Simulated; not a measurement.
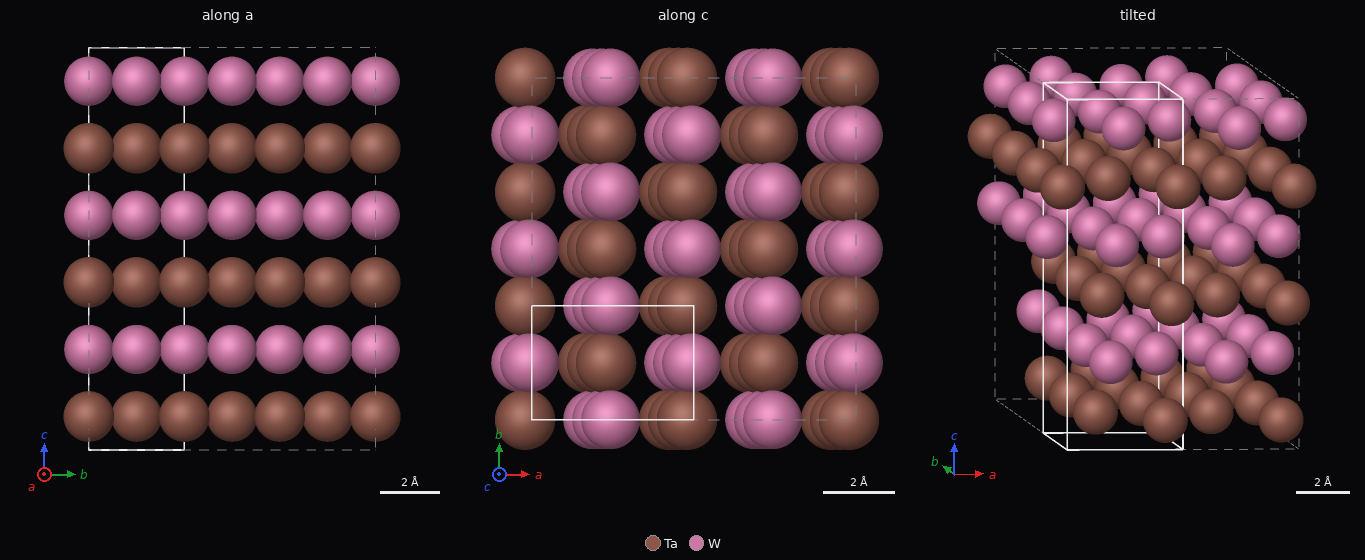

View along the a axis, along the c axis and slightly off an axis, drawn as a spheres-only model. Shown are 2×3×1 repeats of the conventional unit cell, one of them outlined in solid lines. Cell: a = 4.615 Å, b = 3.242 Å, c = 13.676 Å, α = 90.00°, β = 93.22°, γ = 90.00°.

The structure is one of TaW. The lattice is base-centred monoclinic and the space group Cm (No. 8). One cell contains 6 Ta, 6 W, 12 atoms in all. Ta takes three kinds of site: 2a with five W and four Ta (about 2.7 to 2.9 Å to W, 2.8 Å to Ta); 2a with four Ta and four W in a cubic arrangement (about 2.8 Å to Ta, 2.8 Å to W); 2a with four Ta and four W in a cubic arrangement (about 2.8 Å to Ta, 2.8 Å to W). W takes three kinds of site: 2a with five Ta and four W (about 2.7 to 2.9 Å to Ta, 2.8 Å to W); 2a with four Ta and four W in a cubic arrangement (about 2.8 Å to Ta, 2.8 Å to W); 2a with four Ta and four W in a cubic arrangement (about 2.8 Å to Ta, 2.8 Å to W). Not all metal-metal contacts are counted.

Origin of the cell: a structure listed in the Materials Project. The cell was then strained or its atoms displaced on purpose. It was run through an electronic-structure code as a DFT input.

At this level of theory the cell isn't at rest (force components up to 1.0 eV/Å), so its distances can differ from those at equilibrium, the more so the softer the solid.

Timing: the PBE single point behind this (6 atoms in its input) took 2.1 min on 2 threads of AMD EPYC 7B13 (Zen 3), with a peak memory of 2.1 GiB. Command: `dft run input.yaml --threads 2 --pin off --max-ram 5120MiB --backend cpu --events-out ev --progress --plain --runs-dir out`. The host was shared with other jobs. The program was a development build.
